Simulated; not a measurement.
System: Pt, space group P6_3/mmc, 2 atoms in the cell.

Space group P6_3/mmc (No. 194). a = 2.733 Å, b = 2.733 Å, c = 4.765 Å, α = 90.00°, β = 90.00°, γ = 120.00°
| atom | site | symmetry | x | y | z |
| --- | --- | --- | --- | --- | --- |
| Pt | 2c | -6m2 | 0.6667 | 0.3333 | 0.7500 |

Method: DFT r2SCAN, scalar-relativistic, plane waves, PAW, no spin polarisation, 18×18×10 k mesh, 500 eV cutoff.

What does the calculation give for the electronic structure? The path is Γ–M–K–Γ–A–L–H–A|L–M|H–K.

A metal: 5 bands cross the Fermi level along this path. Bands cross the Fermi level on Γ–M, M–K, K–Γ, A–L, L–H, H–A and L–M, and not on Γ–A and H–K. The density of states at the Fermi level is about 3.3 per eV and cell (mean within 0.25 eV), or 1.7 per atom. By projected weight, the states within 0.3 eV of the Fermi level are Pt 5d almost alone.

Spin-orbit coupling is left out, which matters for Pt. The run has no spin polarisation, and a density of states this high at the Fermi level may favour a magnetic state.

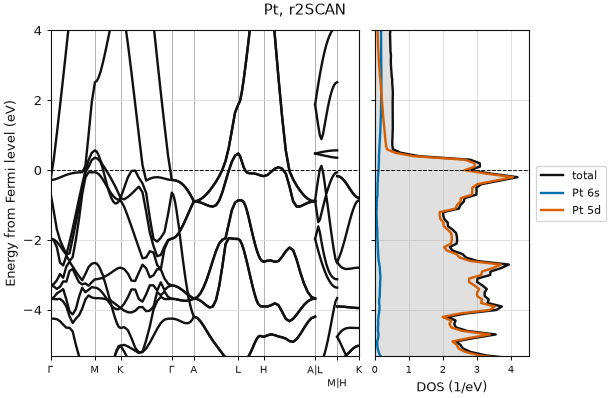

Band structure and density of states. Energies are counted from the Fermi level. The partial curves are projected on Löwdin-orthogonalised atomic shells.

Run time: the r2SCAN single point behind this (2 atoms in its input) took 50 s of wall time on one thread of Arm Neoverse V2, with a peak memory of 0.59 GiB. Launch command: `dft run input.yaml --threads 1 --pin off --max-ram 2560MiB --backend cpu --events-out ev --progress --plain --runs-dir out`. The host was shared with other jobs. The program was a development build.
